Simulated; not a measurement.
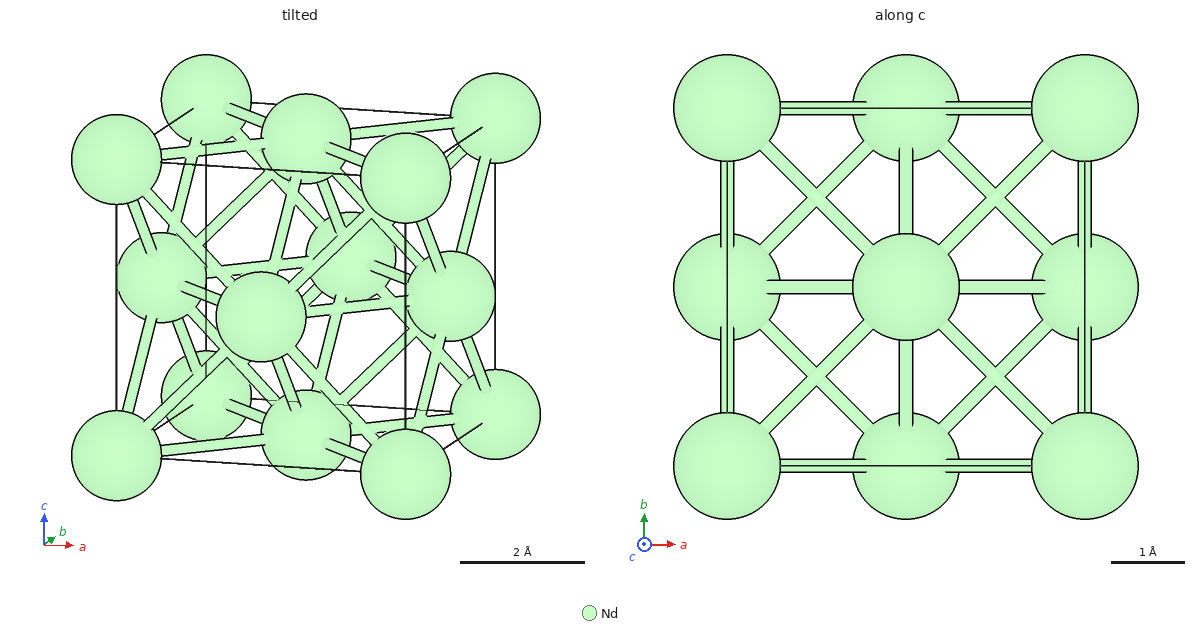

The image is a ball-and-stick drawing of a crystal, viewed slightly off an axis and along the c axis. One conventional unit cell is framed, with atoms on its boundary repeated.

Bonds shown: Nd–Nd up to 3.89 Å (cut-off distances).

**How many atoms are there in one cell?**

4 (neodymium), counting shared atoms by their share.

**Which of the Bravais lattices applies?**

Face-centred cubic.

**Which of the 230 space groups is it?**

Fm-3m (No. 225), with Nd on 4a.

Origin of the cell: a structure as deposited in the Crystallography Open Database. Earlier steps of the study may have refined or changed the cell and positions. The program was used for an electronic-structure calculation on it.

At this level of theory the cell isn't at rest (compressed, at 6 GPa), so its distances can differ from those at equilibrium, the more so the softer the solid.

Cost: the run behind this took 3.6 s of wall time on 2 threads (processor not recorded). The program was a development build.
